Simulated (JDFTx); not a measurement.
# Run report: K₂Se, single-point calculation at one volume of an equation of state

System: K₂Se (3 atoms in the cell).
Method: Kohn-Sham DFT of a periodic cell, PBEsol, PseudoDojo-SR-PBEsol-0.4.1-standard, no spin polarisation (JDFTx 1.7.0 (patched build)).

The structure derives from an entry of the Crystallography Open Database. It belongs to a series of runs on one base structure; here: volume scaled by 1.06.

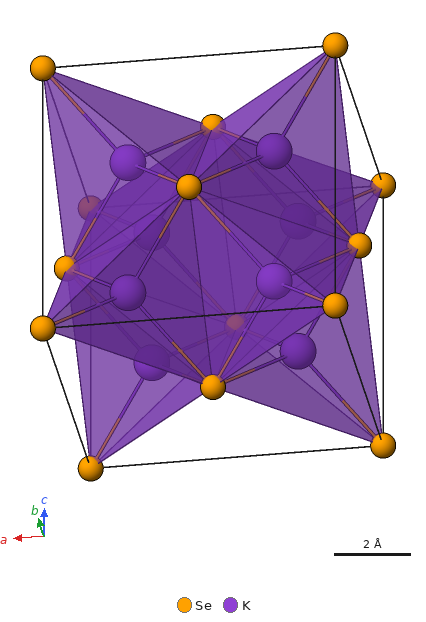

The structure (polyhedral view of the cell 4 times as large as that of the calculation, set on its symmetry axes, seen at an oblique angle; polyhedra are completed across the faces of the cell). An atom can appear more than once, as a periodic image.

Results in brief

```csv
quantity,value
outcome,converged
space group (tolerance 0.01 Å),Fm-3m (225)
electrons treated,34
free energy,−4578.4846 eV
gap on the k-point mesh,1.94 eV
pressure,−1.22 GPa
largest force (length of the vector),under 0.001 eV/Å
hardware,"1 thread of Intel Xeon (Granite Rapids), 32 GiB of memory available, shared host"
wall time,2.6 min
peak memory,0.37 GiB
```

Notes on the run: WARNING: large normalization error in atomic orbital 2s (integral: 0.981092).

Input file
```
lattice \
    0.0000000000     7.3950161342     7.3950161342 \
    7.3950161342     0.0000000000     7.3950161342 \
    7.3950161342     7.3950161342     0.0000000000
coords-type Lattice
ion Se     0.0000000000     0.0000000000     0.0000000000 1
ion K      0.7500000000     0.7500000000     0.7500000000 1
ion K      0.2500000000     0.2500000000     0.2500000000 1

ion-species pseudo/Se.upf
ion-species pseudo/K.upf
elec-cutoff 43 344
elec-ex-corr gga-PBEsol
kpoint-folding 6 6 6
elec-smearing Fermi 0.0018374661
elec-n-bands 24
electronic-SCF nIterations 100 energyDiffThreshold 1e-09
electronic-minimize nIterations 30 energyDiffThreshold 1e-7
forces-output-coords Cartesian

dump-name run.$VAR
dump End Ecomponents EigStats BandEigs Kpoints Forces Stress
```

Command:
```bash
jdftx -c 1 -i K2Se.in -o K2Se.out
```

The program's output
```
*************** JDFTx 1.7.0 (patched build) ***************

Input parsed successfully to the following command list (including defaults):
[... the input with its defaults ...]

---------- Setting up symmetries ----------

Found 48 point-group symmetries of the bravais lattice
Found 48 space-group symmetries with basis
Applied RMS atom displacement 0 bohrs to make symmetries exact.

---------- Initializing the Grid ----------
R =
[            0      7.39502      7.39502  ]
[      7.39502            0      7.39502  ]
[      7.39502      7.39502            0  ]
unit cell volume = 808.812
G =
[  -0.424826   0.424826   0.424826  ]
[   0.424826  -0.424826   0.424826  ]
[   0.424826   0.424826  -0.424826  ]
Minimum fftbox size, Smin = [  88  88  88  ]
Chosen fftbox size, S = [  90  90  90  ]

---------- Initializing tighter grid for wavefunction operations ----------
R =
[            0      7.39502      7.39502  ]
[      7.39502            0      7.39502  ]
[      7.39502      7.39502            0  ]
unit cell volume = 808.812
G =
[  -0.424826   0.424826   0.424826  ]
[   0.424826  -0.424826   0.424826  ]
[   0.424826   0.424826  -0.424826  ]
Minimum fftbox size, Smin = [  64  64  64  ]
Chosen fftbox size, S = [  64  64  64  ]

---------- Exchange Correlation functional ----------
Initalized PBEsol GGA exchange.
Initalized PBEsol GGA correlation.

---------- Setting up pseudopotentials ----------
Width of ionic core gaussian charges (only for fluid interactions / plotting) set to 0

Reading pseudopotential file 'pseudo/Se.upf':
  'Se' pseudopotential, 'PBESOL' functional
  Generated using ONCVPSP code by D. R. Hamann
  16 valence electrons, 3 orbitals, 6 projectors, 1001 radial grid points, with lMax = 2
    3D    l: 2   occupation: 10.0   eigenvalue: -1.952113
    4S    l: 0   occupation:  2.0   eigenvalue: -0.635470
    4P    l: 1   occupation:  4.0   eigenvalue: -0.239251
  Core radius for overlap checks: 1.83 bohrs.

Reading pseudopotential file 'pseudo/K.upf':
  'K' pseudopotential, 'PBESOL' functional
  Generated using ONCVPSP code by D. R. Hamann
  9 valence electrons, 3 orbitals, 6 projectors, 1001 radial grid points, with lMax = 2
    3S    l: 0   occupation:  2.0   eigenvalue: -1.296039
    3P    l: 1   occupation:  6.0   eigenvalue: -0.690783
    4S    l: 0   occupation:  1.0   eigenvalue: -0.084574
  WARNING: large normalization error in atomic orbital 2s (integral: 0.981092).
  Core radius for overlap checks: 1.56 bohrs.

Initialized 2 species with 3 total atoms.

Folded 1 k-points by 6x6x6 to 216 k-points.

---------- Setting up k-points, bands, fillings ----------
Reduced to 16 k-points under symmetry.
Computing the number of bands and number of electrons
Calculating initial fillings.
nElectrons:  34.000000   nBands: 24   nStates: 16

----- Setting up reduced wavefunction bases (one per k-point) -----
average nbasis = 10886.477 , ideal nbasis = 10892.913

---------- Setting up ewald sum ----------
Optimum gaussian width for ewald sums = 3.139216 bohr.
Real space sum over 1331 unit cells with max indices [  5  5  5  ]
Reciprocal space sum over 3375 terms with max indices [  7  7  7  ]

---------- Allocating electronic variables ----------
Initializing wave functions:  linear combination of atomic orbitals
Note: number of bands (24) exceeds available atomic orbitals (19)
Se pseudo-atom occupations:   s ( 2 )  p ( 4 )  d ( 10 )
K pseudo-atom occupations:   s ( 2 1 )  p ( 6 )
	FillingsUpdate:  mu: +0.238508421  nElectrons: 34.000000
LCAOMinimize: Iter:   0  F: -168.1242200263876612  |grad|_K:  4.122e-03  alpha:  1.000e+00
	FillingsUpdate:  mu: +0.176570250  nElectrons: 34.000000
LCAOMinimize: Iter:   1  F: -168.1819400370846438  |grad|_K:  8.666e-04  alpha:  4.933e-01  linmin: -1.593e-01  cgtest:  7.401e-01
LCAOMinimize: Encountered beta<0, resetting CG.
[... 7 lines of inner loops ...]
LCAOMinimize: Iter:   5  F: -168.1837825730315217  |grad|_K:  5.038e-08  alpha:  9.952e-01  linmin: -1.092e-03  cgtest:  3.087e-02
	FillingsUpdate:  mu: +0.167147958  nElectrons: 34.000000
LCAOMinimize: Iter:   6  F: -168.1837825730414693  |grad|_K:  1.430e-08  alpha:  7.749e-01  linmin: -9.005e-03  cgtest:  9.977e-02
LCAOMinimize: Converged (|Delta F|<1.000000e-06 for 2 iters).

-------- Electronic minimization -----------
Will mix electronic density at each iteration.
	FillingsUpdate:  mu: +0.167147958  nElectrons: 34.000000
	FillingsUpdate:  mu: +0.149638041  nElectrons: 34.000000
SCF: Cycle:  0   F: -168.206262264336260   dF: -2.248e-02   |Residual|: 1.211e-01   |deigs|: 1.866e-01
	FillingsUpdate:  mu: +0.135202560  nElectrons: 34.000000
SCF: Cycle:  1   F: -168.252972606726303   dF: -4.671e-02   |Residual|: 2.674e-02   |deigs|: 4.268e-02
	FillingsUpdate:  mu: +0.131511386  nElectrons: 34.000000
SCF: Cycle:  2   F: -168.255875392124210   dF: -2.903e-03   |Residual|: 5.810e-03   |deigs|: 1.182e-02
	FillingsUpdate:  mu: +0.131358505  nElectrons: 34.000000
SCF: Cycle:  3   F: -168.256123300256178   dF: -2.479e-04   |Residual|: 2.208e-03   |deigs|: 1.988e-03
	FillingsUpdate:  mu: +0.131711193  nElectrons: 34.000000
SCF: Cycle:  4   F: -168.256180012946089   dF: -5.671e-05   |Residual|: 1.078e-03   |deigs|: 7.643e-04
	FillingsUpdate:  mu: +0.132269485  nElectrons: 34.000000
SCF: Cycle:  5   F: -168.256197773773408   dF: -1.776e-05   |Residual|: 5.245e-04   |deigs|: 6.072e-04
	FillingsUpdate:  mu: +0.132427276  nElectrons: 34.000000
SCF: Cycle:  6   F: -168.256202568183539   dF: -4.794e-06   |Residual|: 2.355e-04   |deigs|: 2.512e-04
	FillingsUpdate:  mu: +0.132532965  nElectrons: 34.000000
SCF: Cycle:  7   F: -168.256204938481176   dF: -2.370e-06   |Residual|: 1.654e-04   |deigs|: 1.788e-04
	FillingsUpdate:  mu: +0.132535072  nElectrons: 34.000000
SCF: Cycle:  8   F: -168.256206120974866   dF: -1.182e-06   |Residual|: 4.873e-05   |deigs|: 1.337e-04
	FillingsUpdate:  mu: +0.132549541  nElectrons: 34.000000
SCF: Cycle:  9   F: -168.256206744910656   dF: -6.239e-07   |Residual|: 4.923e-05   |deigs|: 1.125e-04
	FillingsUpdate:  mu: +0.132549921  nElectrons: 34.000000
SCF: Cycle: 10   F: -168.256207083037310   dF: -3.381e-07   |Residual|: 7.145e-05   |deigs|: 8.427e-05
	FillingsUpdate:  mu: +0.132540849  nElectrons: 34.000000
SCF: Cycle: 11   F: -168.256207257286547   dF: -1.742e-07   |Residual|: 4.921e-05   |deigs|: 8.950e-05
	FillingsUpdate:  mu: +0.132540522  nElectrons: 34.000000
SCF: Cycle: 12   F: -168.256207339090082   dF: -8.180e-08   |Residual|: 3.956e-05   |deigs|: 6.659e-05
	FillingsUpdate:  mu: +0.132543312  nElectrons: 34.000000
SCF: Cycle: 13   F: -168.256207402488428   dF: -6.340e-08   |Residual|: 5.255e-05   |deigs|: 9.056e-05
	FillingsUpdate:  mu: +0.132544154  nElectrons: 34.000000
SCF: Cycle: 14   F: -168.256207418458928   dF: -1.597e-08   |Residual|: 5.840e-05   |deigs|: 4.638e-05
	FillingsUpdate:  mu: +0.132542519  nElectrons: 34.000000
SCF: Cycle: 15   F: -168.256207438344859   dF: -1.989e-08   |Residual|: 5.171e-05   |deigs|: 8.564e-05
	FillingsUpdate:  mu: +0.132542056  nElectrons: 34.000000
SCF: Cycle: 16   F: -168.256207444139761   dF: -5.795e-09   |Residual|: 4.711e-05   |deigs|: 4.189e-05
	FillingsUpdate:  mu: +0.132541103  nElectrons: 34.000000
SCF: Cycle: 17   F: -168.256207450564119   dF: -6.424e-09   |Residual|: 4.169e-05   |deigs|: 8.696e-05
	FillingsUpdate:  mu: +0.132541472  nElectrons: 34.000000
SCF: Cycle: 18   F: -168.256207452273713   dF: -1.710e-09   |Residual|: 4.055e-05   |deigs|: 6.038e-05
	FillingsUpdate:  mu: +0.132541170  nElectrons: 34.000000
SCF: Cycle: 19   F: -168.256207454650820   dF: -2.377e-09   |Residual|: 3.661e-05   |deigs|: 6.786e-05
	FillingsUpdate:  mu: +0.132539123  nElectrons: 34.000000
SCF: Cycle: 20   F: -168.256207457249957   dF: -2.599e-09   |Residual|: 1.652e-05   |deigs|: 6.038e-05
	FillingsUpdate:  mu: +0.132541067  nElectrons: 34.000000
SCF: Cycle: 21   F: -168.256207458425138   dF: -1.175e-09   |Residual|: 1.703e-06   |deigs|: 2.319e-05
	FillingsUpdate:  mu: +0.132541008  nElectrons: 34.000000
SCF: Cycle: 22   F: -168.256207458642450   dF: -2.173e-10   |Residual|: 1.622e-06   |deigs|: 1.778e-05
	FillingsUpdate:  mu: +0.132541260  nElectrons: 34.000000
SCF: Cycle: 23   F: -168.256207458875565   dF: -2.331e-10   |Residual|: 2.223e-06   |deigs|: 3.615e-05
SCF: Converged (|Delta E|<1.000000e-09 for 2 iters).

Setting wave functions to eigenvectors of Hamiltonian

# Stress tensor in Cartesian coordinates [Eh/a0^3]:
[  4.14653e-05            0            0  ]
[            0  4.14653e-05            0  ]
[            0            0  4.14653e-05  ]

# Ionic positions in lattice coordinates:
ion Se   0.000000000000000   0.000000000000000   0.000000000000000 1
ion K   0.750000000000000   0.750000000000000   0.750000000000000 1
ion K   0.250000000000000   0.250000000000000   0.250000000000000 1

# Forces in Cartesian coordinates:
force Se  -0.000000000000000   0.000000000000000   0.000000000000000 1
force K   0.000000000000000   0.000000000000000  -0.000000000000000 1
force K  -0.000000000000000   0.000000000000000  -0.000000000000000 1

# Energy components:
   Eewald =      -86.3731784588398597
       EH =       62.7896352868475347
     Eloc =     -175.8504154263934822
      Enl =      -43.9990446314688555
      Exc =      -36.6538475505352253
 Exc_core =       12.9655658327795891
       KE =       98.8650774887701260
-------------------------------------
     Etot =     -168.2562074588401515
       TS =        0.0000000000354098
-------------------------------------
        F =     -168.2562074588755650

IonicMinimize: Iter:   0  F: -168.256207458875565  |grad|_K:  1.044e-35
IonicMinimize: Converged (|grad|_K<1.000000e-04).

#--- Lowdin population analysis ---
# oxidation-state Se -1.183
# oxidation-state K +0.660 +0.660

Dumping 'run.eigStats' ...
	eMin: -1.559641 at state 12 ( [ +0.000000 +0.500000 +0.500000 ] spin 0 )
	HOMO: +0.092089 at state 12 ( [ +0.000000 +0.500000 +0.500000 ] spin 0 )
	mu  : +0.132541
	LUMO: +0.163418 at state 0 ( [ +0.000000 +0.000000 +0.000000 ] spin 0 )
	eMax: +0.370991 at state 11 ( [ +0.000000 +0.333333 -0.333333 ] spin 0 )
	HOMO-LUMO gap: +0.071328
	Optical gap  : +0.074726 at state 0 ( [ +0.000000 +0.000000 +0.000000 ] spin 0 )
Done!
```
